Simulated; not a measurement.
**Mo: a changed input and its effect**

System: Mo (Im-3m, 3 atoms in the cell).
Method of run A: DFT PBE, scalar-relativistic, plane waves, PAW, no spin polarisation.

The structure derives from a Materials Project entry. Text and figures count atoms from 1; the logs count them from 0 in places.

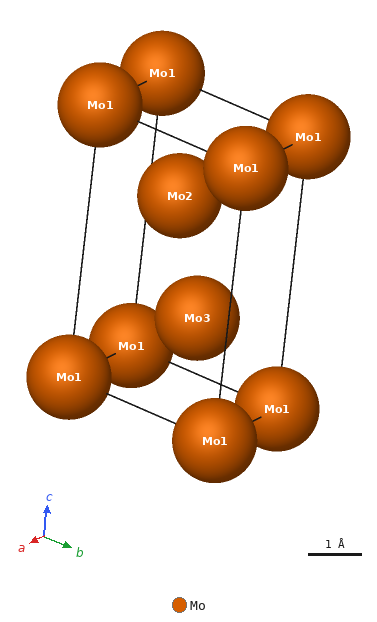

Fig. 1: The input geometry (spheres-only view of the cell of the calculation, seen slightly off an axis; atoms are numbered from 1 in the order of the input).

### Input file, run A
```yaml
crystal:
  lattice:
    - [3.1606021841, 0.0, 0.0]
    - [0.0, 3.1606021841, 0.0]
    - [-1.5803010921, -1.5803010921, 4.7409032762]
  atoms:
    - { symbol: Mo, position: [0.0, 0.0, 0.0] }
    - { symbol: Mo, position: [0.3333333333, 0.3333333333, 0.6666666667] }
    - { symbol: Mo, position: [0.6666666667, 0.6666666667, 0.3333333333] }
basis:
  ecutwfc: 420
kpoints:
  mp_grid: { grid: [14, 14, 14] }
hamiltonian:
  xc: pbe
scf:
  occupations: { method: gaussian, width: 0.1 }
output:
  forces: true
  stress: true
  eigenvalues: true
  write_density: true
  write_potential: true
  elf: true
  volumetric_format: npy
relax:
  adjacent_minimum: "off"
  f_tol: 0.015
  max_steps: 60
  cell: { stress_tol: 0.15 }
```

Command:
```bash
dft run input.yaml --threads 1 --pin off --max-ram 2560MiB --backend cpu --events-out ev --progress --plain --runs-dir out
```

Hardware: 1 thread of Intel Xeon (Granite Rapids), 192 GiB of memory available, shared host.

### Output, shortened to warnings, some set-up lines, iterations and results (run A)
```
Basis set: ecut = 420 eV, 963 PW (Γ), exchange–correlation on 48×48×72 points (8 copies of the dense FFT grid, shifted against one another)
Symmetry: 48 space group operations
k-points: 244 of 2744
Initial density: superposition of atomic densities (neutral atoms: chi_scale 0, normalization atom), corrected by the library's trained network
[...]
SCF iter   1: F=—  HF=-14868.066243 eV  |F-HF|=—  |Δ(HF+E_count)|=         —  Δρ=2.96e-3  dr2=2.38e-3  ethr=1.77e-3  ⟨swp⟩=5.0  Hψ=25428  notcnv=0
SCF iter   2: F=—  HF=-14868.066357 eV  |F-HF|=—  |Δ(HF+E_count)|=   1.14e-4  Δρ=1.77e-3  dr2=8.58e-4  ethr=5.68e-6  ⟨swp⟩=2.1  Hψ=10789  notcnv=0
SCF iter   3: F=—  HF=-14868.066250 eV  |F-HF|=—  |Δ(HF+E_count)|=   1.07e-4  Δρ=1.89e-4  dr2=8.92e-6  ethr=2.04e-6  ⟨swp⟩=2.2  Hψ=7845  notcnv=0
SCF iter   4: F=—  HF=-14868.066247 eV  |F-HF|=—  |Δ(HF+E_count)|=   2.83e-6  Δρ=5.45e-5  dr2=3.70e-7  ethr=2.12e-8  ⟨swp⟩=2.0  Hψ=8084  notcnv=0
SCF iter   5: F=-14868.066247 eV  HF=-14868.066247 eV  |F-HF|=4.31e-9  |Δ(HF+E_count)|=   3.82e-7  Δρ=5.87e-6  dr2=1.01e-8  ethr=8.80e-10  ⟨swp⟩=2.3  Hψ=11474  notcnv=0
[... 24 lines ...]
SCF iter   4: F=-14868.066261 eV  HF=-14868.066261 eV  |F-HF|=1.82e-12  |Δ(HF+E_count)|=  1.82e-12  Δρ=6.68e-9  dr2=5.17e-15  ethr=1.00e-12  ⟨swp⟩=1.0  Hψ=6344  notcnv=0
SCF iter   5: F=-14868.066261 eV  HF=-14868.066261 eV  |F-HF|=5.46e-12  |Δ(HF+E_count)|=    0.00e0  Δρ=1.02e-9  dr2=3.33e-16  ethr=1.00e-12  ⟨swp⟩=1.0  Hψ=6344  notcnv=0
SCF iter   6: F=-14868.066261 eV  HF=-14868.066261 eV  |F-HF|=7.28e-12  |Δ(HF+E_count)|=  5.46e-12  Δρ=1.77e-10  dr2=1.04e-17  ethr=1.00e-12  ⟨swp⟩=2.0  Hψ=15923  notcnv=0
SCF 4 converged in 6 iterations: F = -14868.066261 eV  dr2 = 1.04e-17
relax step   4: F+E_penalty+E_count = -14868.06626128 eV  Δ(F+E_penalty+E_count) = -5.444e-6 eV  max|allowed force component| = 8.064e-29 eV/Å  Δτ_max = 0.0000 Å  P = -0.001 …
basis re-selected at this cell: Δ(F+E_penalty+E_count) = -5.444e-6 eV, ΔP = -0.000 GPa vs the last step (what re-selecting the basis moved, of the pressure what is left beyond the Pulay correction that the steps carried, after the strain that the cell walked since its last selection, with what the …
SCF converged after 6 iterations
Free energy (F): -14868.066261 eV
Harris-Foulkes:  -14868.066261 eV  (|F-HF|=7.28e-12)
Internal energy: -14868.054856 eV  (E = F + TS)
E sigma→0 (E₀):  -14868.060559 eV
Entropy (-TS):   -0.011405 eV (-3.802 meV/atom)
Fermi energy:    20.863694 eV
--- Per-component energies (eV) ---
  E_band       = -175.093232
  E_kinetic    = 1321.698290
  E_local      = -2373.861459  (includes V_loc(G=0)·N_el)
  E_nonlocal   = 427.536388
  E_hartree    = 783.976162
  E_xc         = -550.441874
  E_vxc        = -686.991778  (∫ρ·V_xc dr)
  E_paw        = -9603.491273  (= ΣΔE_a)
  E_vpaw       = -431.427123  (= ΣTr[D̂ρ^β])
  E_aug_tail   = 0.000126  (compensation charges beyond the density's cutoff)
  E_ewald      = -4873.471217
  E_smearing   = -0.011405  (= −TS)
  E_closure    = 0.000000  (closes the sum)
  Σ components = -14868.066261   (vs F -14868.066261, Δ=0.00e0)
--- Forces (eV/Å), atoms counted from 1 ---
  atom   1  Mo    -0.00000000    -0.00000000     0.00000000
  atom   2  Mo     0.00000000     0.00000000    -0.00000000
  atom   3  Mo     0.00000000     0.00000000    -0.00000000
  max |Σ_I F_I| component: 9.05e-29 eV/Å
--- Stress (GPa, compression-positive) ---
       -0.001116      -0.000000      -0.000000
       -0.000000      -0.001116      -0.000000
       -0.000000      -0.000000       0.000614
  P = ⅓ Tr σ = -0.0005 GPa (-0.005 kbar)
--- Relaxed structure (3 steps of the walk, 2 accepted, 1 SCFs on fresh bases) ---
  F+E_penalty+E_count = -14868.06626128 eV   max|allowed force component| = 8.064e-29 eV/Å   (the final SCF, on the basis selected at the relaxed cell)
  cell:  # Å, volume = 47.3918 Å³
    - [3.1612985567789247, -2.820288232621871e-20, 1.667033080103621e-11]
    - [-2.820288232675959e-20, 3.1612985567789247, 1.667033090360616e-11]
    - [-1.5806492784144688, -1.5806492784144688, 4.742115790571113]
  atoms:
    - { symbol: Mo, position: [-1.721856519443276e-40, -1.4635780415282145e-40, -3.4437130388320733e-40] }
[...]
```

The input of run B differs as follows (lines with − go, lines with + come):
```diff
+  ecutrho_ratio: 4
+  hubbard: { sites: [{ species: Mo, l: d, u_eff: 6.0 }], double_counting: fll }
+  convergence: { dr2_threshold: 1.0e-05 }
-  write_density: true
-  write_potential: true
-  elf: true
-  volumetric_format: npy
```

Predict how the results change.

The total energies belong to different models, so their difference says nothing on which is more stable or more accurate. The volume per atom goes from 15.80 to 16.46 Å³. The SCF takes 24 iterations over all geometry steps against 26. On the same kind of shared host run B took about 1.8 times as long. The two runs start from different initial densities, which also moves the count.

### Output, shortened to warnings, some set-up lines, iterations and results (run B)
```
Warning: scf.convergence.dr2_threshold = 1e-5 eV is looser than this run's default, which is 1e-7 eV or tighter. The error in the forces grows as the threshold's square root, so leave the key out unless less accurate forces are enough
Warning: relax.cell: scf.convergence.dr2_threshold = 1e-5 eV is looser than the 2.7e-9 eV advised for a relaxation that steers and ends on the stress (1e-10 eV for each atom of the cell: 3, times the square of relax.cell.stress_tol = 0.15 GPa over its default 0.05). What an SCF threshold leaves in a stress goes as its square root, and in the free energy as the threshold itself, and one threshold …
Basis set: ecut = 420 eV, 963 PW (Γ), exchange–correlation on 48×48×72 points (8 copies of the dense FFT grid, shifted against one another)
Symmetry: 48 space group operations
k-points: 244 of 2744
Initial density: superposition of atomic densities (chi_scale 0.1, normalization cell)
[...]
SCF iter   1: F=—  HF=-14847.461403 eV  |F-HF|=—  |Δ(HF+E_count)|=         —  Δρ=1.07e-1  dr2=5.41e0  ethr=3.10e-3  ⟨swp⟩=4.9  Hψ=24094  notcnv=0
SCF iter   2: F=—  HF=-14846.332149 eV  |F-HF|=—  |Δ(HF+E_count)|=    1.13e0  Δρ=5.96e-2  dr2=1.47e0  ethr=3.10e-3  ⟨swp⟩=2.0  Hψ=12736  notcnv=0  defer=139
SCF iter   3: F=—  HF=-14846.335330 eV  |F-HF|=—  |Δ(HF+E_count)|=   3.18e-3  Δρ=1.48e-2  dr2=3.40e-2  ethr=3.10e-3  ⟨swp⟩=2.9  Hψ=12591  notcnv=0  defer=138
SCF iter   4: F=—  HF=-14846.465164 eV  |F-HF|=—  |Δ(HF+E_count)|=   1.30e-1  Δρ=5.40e-3  dr2=6.03e-3  ethr=8.09e-5  ⟨swp⟩=3.1  Hψ=12979  notcnv=0  defer=98
SCF iter   5: F=—  HF=-14846.481347 eV  |F-HF|=—  |Δ(HF+E_count)|=   1.62e-2  Δρ=1.30e-3  dr2=7.68e-4  ethr=1.44e-5  ⟨swp⟩=2.1  Hψ=8316  notcnv=0  defer=106
[... 24 lines ...]
relax step   4: F+E_penalty+E_count = -14846.53377669 eV  Δ(F+E_penalty+E_count) = -1.363e-3 eV  max|allowed force component| = 7.921e-27 eV/Å  Δτ_max = 0.0000 Å  P = -0.004 …
SCF iter   1: F=—  HF=-14846.534299 eV  |F-HF|=—  |Δ(HF+E_count)|=         —  Δρ=2.71e-4  dr2=1.29e-6  ethr=1.94e-8  ⟨swp⟩=3.1  Hψ=42277  notcnv=0
SCF iter   2: F=-14846.534354 eV  HF=-14846.534340 eV  |F-HF|=1.43e-5  |Δ(HF+E_count)|=   4.10e-5  Δρ=1.38e-4  dr2=3.48e-7  ethr=3.08e-9  ⟨swp⟩=4.7  Hψ=20750  notcnv=0
SCF 5 converged in 2 iterations: F = -14846.534354 eV  dr2 = 3.48e-7
relax step   5: F+E_penalty+E_count = -14846.53435432 eV  Δ(F+E_penalty+E_count) = -5.776e-4 eV  max|allowed force component| = 2.951e-27 eV/Å  Δτ_max = 0.0000 Å  P = -0.008 …
basis re-selected at this cell: Δ(F+E_penalty+E_count) = -5.776e-4 eV, ΔP = -0.004 GPa vs the last step (what re-selecting the basis moved, of the pressure what is left beyond the Pulay correction that the steps carried, after the strain that the cell walked since its last selection, with what the …
SCF converged after 2 iterations
Free energy (F): -14846.534354 eV
Harris-Foulkes:  -14846.534340 eV  (|F-HF|=1.43e-5)
Internal energy: -14846.525590 eV  (E = F + TS)
E sigma→0 (E₀):  -14846.529972 eV
Entropy (-TS):   -0.008764 eV (-2.921 meV/atom)
Fermi energy:    19.650779 eV
--- Per-component energies (eV) ---
  E_band       = -215.016285
  E_kinetic    = 1320.030826
  E_local      = -2470.052533  (includes V_loc(G=0)·N_el)
  E_nonlocal   = 428.393670
  E_hartree    = 815.072523
  E_xc         = -549.224127
  E_vxc        = -685.267762  (∫ρ·V_xc dr)
  E_hubbard    = 20.092230  (on-site DFT+U / exact-exchange correction)
  E_vhub       = -6.664647  (the Hubbard potential's part of the band-sum identity)
  E_paw        = -9603.733854  (= ΣΔE_a)
  E_vpaw       = -431.597983  (= ΣTr[D̂ρ^β])
  E_aug_tail   = 0.000119  (compensation charges beyond the density's cutoff)
  E_ewald      = -4807.104444
  E_smearing   = -0.008764  (= −TS)
  E_closure    = -0.000000  (closes the sum)
  Σ components = -14846.534354   (vs F -14846.534354, Δ=0.00e0)
--- Forces (eV/Å), atoms counted from 1 ---
  atom   1  Mo     0.00000000     0.00000000     0.00000000
  atom   2  Mo     0.00000000     0.00000000     0.00000000
  atom   3  Mo     0.00000000     0.00000000     0.00000000
  max |Σ_I F_I| component: 1.68e-26 eV/Å
--- Stress (GPa, compression-positive) ---
       -0.004881       0.000000       0.000000
        0.000000      -0.004881       0.000000
        0.000000       0.000000      -0.013623
  P = ⅓ Tr σ = -0.0078 GPa (-0.078 kbar)
Occupation matrices written to [file]
--- Relaxed structure (4 steps of the walk, 3 accepted, 1 SCFs on fresh bases) ---
  F+E_penalty+E_count = -14846.53435432 eV   max|allowed force component| = 2.951e-27 eV/Å   (the final SCF, on the basis selected at the relaxed cell)
  cell:  # Å, volume = 49.3819 Å³
    - [3.2047661280035635, -1.7858835784794896e-18, 1.6899544489614272e-11]
    - [-1.7858835785109623e-18, 3.2047661280035635, 1.689955045823292e-11]
[...]
```

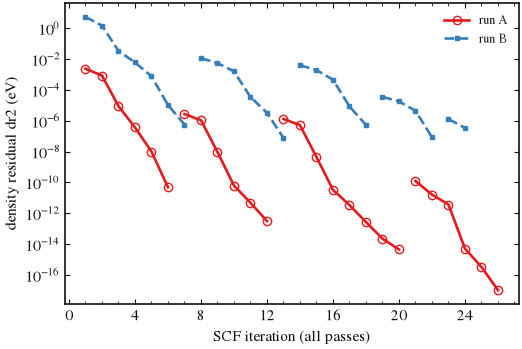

Fig. 2: Convergence of the two runs: density residual dr2 against the SCF iteration. A break in a curve parts two SCF passes. Run A takes 26 iterations in all, and run B takes 24.

### The two runs side by side

```tsv
quantity	run A	run B
outcome	converged	converged
free energy per atom (eV)	−4956.0221	−4948.8448
energy per atom, smearing taken to zero (eV)	−4956.0202	−4948.8433
gap on the mesh (eV)	0.00	0.00
pressure (GPa)	0.00	−0.01
volume per atom (Å³)	15.80	16.46
largest force (eV/Å)	0.000	0.000
SCF iterations	26	24
irreducible k-points	244	244
wall time (shared host)	30 s	52 s
```

For run B: These settings are looser than, or depart from, a standard set-up, so the numbers are not reference values for this system. Warnings: the SCF threshold is loose for the printed forces; the SCF threshold is looser than advised for the printed stress.
